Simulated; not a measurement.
## Electronic structure of Cd₁₆CuTe₁₆ (cell with a defect) in real space

```
Cd Te Cu
1.0
    -6.61926    6.61926   -6.61926
     6.61926   -6.61926   -6.61926
    -6.61926   -6.61926    6.61926
Cd Te Cu
16 16 1
Direct
  0.25085 0.75062 0.00109
  0.00094 0.75091 0.25131
  0.75586 0.75532 0.50102
  0.50072 0.50026 0.00197
  0.50096 0.75584 0.75642
  0.24589 0.50019 0.24574
  0.00289 0.50036 0.50078
  0.75103 0.25066 0.00127
  0.75583 0.50005 0.75589
  0.50098 0.24569 0.24626
  0.24629 0.24571 0.50130
  0.99867 0.99820 0.99878
  0.00086 0.25076 0.75124
  0.75116 0.00051 0.25113
  0.50079 0.00100 0.50072
  0.25086 0.00035 0.75110
  0.00285 0.50064 0.75080
  0.75099 0.50066 0.00301
  0.50096 0.50056 0.25677
  0.25076 0.25037 0.75285
  0.25764 0.50069 0.50112
  0.99895 0.24835 0.99915
  0.75282 0.25057 0.25124
  0.50099 0.00250 0.75110
  0.50095 0.25581 0.50106
  0.24902 0.99886 0.99940
  0.99937 0.99900 0.24920
  0.74410 0.74361 0.74440
  0.75105 0.00227 0.50113
  0.50092 0.75048 0.00310
  0.25064 0.75200 0.25090
  0.00276 0.75030 0.50110
  0.50096 0.49851 0.49975
```

Spin-polarised.

Computed with DFT PBE, scalar-relativistic, plane waves, PAW.

Core electrons are frozen (PAW), and the valence fields are smoothed inside the atomic spheres.

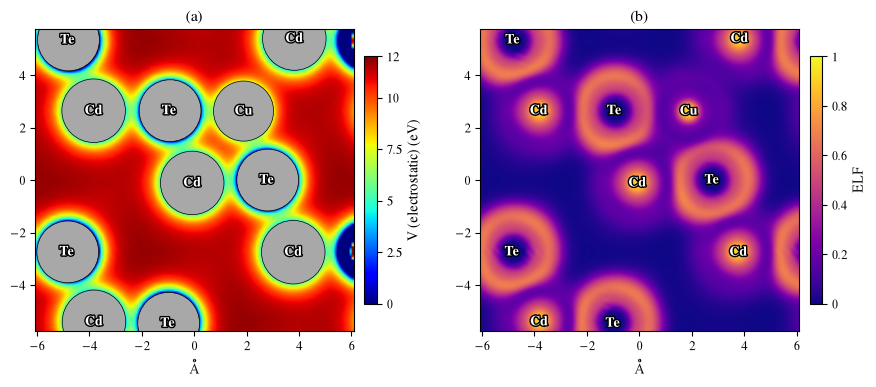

Figure 1. (a) electrostatic potential energy of an electron; (b) electron localisation function on the (001) plane of the calculation cell. Grey discs cover the atomic cores in the potential map.

### Interpret the plot.

- The section cuts through Cd, Te and Cu sites.
- Cu–Te (2.79 Å): the ELF is about 0.45 at the midpoint.
- Cd–Te (2.85 Å): the ELF is about 0.50 at the midpoint and 0.20 at its lowest between the atoms.
- Cd–Te (2.92 Å): the ELF is about 0.45 at the midpoint and 0.15 at its lowest between the atoms.
- The features right at Cd and Cu lie inside the PAW spheres, where the map follows smoothed inner orbitals and isn't to be read closely.
- Outside the cores the potential energy rises away from the atoms and is highest about 2.8 Å from the nearest atoms; its zero is arbitrary.

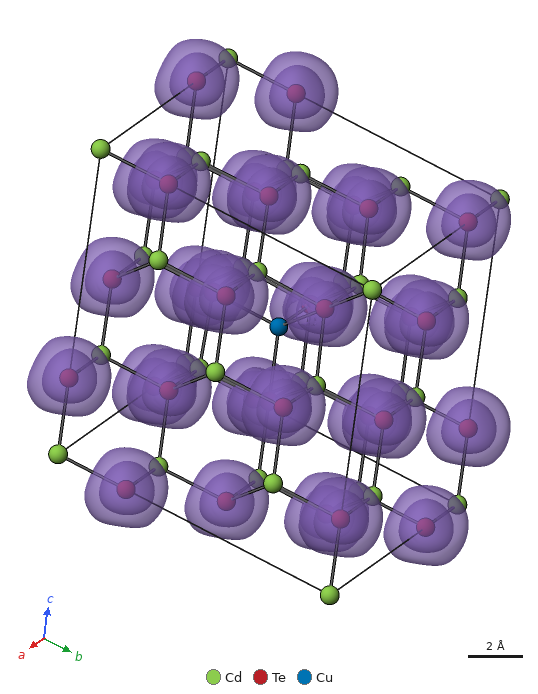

Figure 2. Isosurface of the electron localisation function at 0.55 (purple), seen slightly off an axis. Only the valence region is drawn (cores and ρ < 0.01 e/Å³ removed). Sticks mark near contacts.

### What do the ELF domains correspond to?

The surface consists of 16 regions wrapped around Te (the valence shell of each), counted in one cell of 33 atoms. Regions shared between cells count once.

### Does the calculation make it a metal, or give it a gap?

It has no gap at the Fermi level in this calculation.

The PBE relaxation behind this (33 atoms in its input) needed 21 min (wall time) on 4 threads of Arm Neoverse V1, with a peak memory of 7.5 GiB. Launch command: `dft run input.yaml --threads 4 --pin off --max-ram 10240MiB --backend cpu --events-out ev --progress --plain --runs-dir out`. The host was shared, and the program was a development build.
